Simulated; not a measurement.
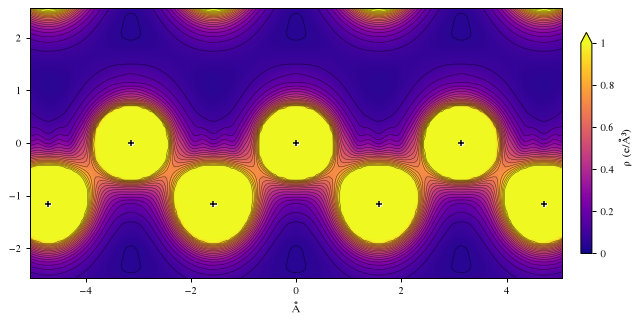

The valence electron density on a plane through atoms (crosses mark nuclei in the plane).

Computed with an electronic-structure code, DFT LDA, scalar-relativistic, plane waves, PAW.

Candidates:
A. AlGaN2, a = 3.14 Å, b = 3.14 Å, c = 4.42 Å, α = 90.00°, β = 90.00°, γ = 90.00°. Space group P-4m2; a structure from a database of computed crystals, not necessarily the ambient phase; computed pressure about −5 GPa in this cell.
B. Te2Mo, a = 6.28 Å, b = 3.35 Å, c = 36.14 Å, α = 90.00°, β = 90.01°, γ = 90.00°. Space group P2₁/m; a structure from a database of computed crystals, not necessarily the ambient phase; computed without spin polarisation.

Which system is this?

Candidate A: AlGaN2 on the (010) plane of the conventional cell, which holds Ga and N. Ga–N (1.95 Å): ρ is about 0.74 e/Å³ halfway.

Time and hardware: of two timed runs behind this (inputs of 4 to 6 atoms), the shorter took 15 s of wall time and the longer 5.4 min, on 1 to 2 threads of Arm Neoverse V1 or Intel Xeon at 2.5 GHz (Skylake/Cascade Lake). The hosts were shared, and the program was a development build.
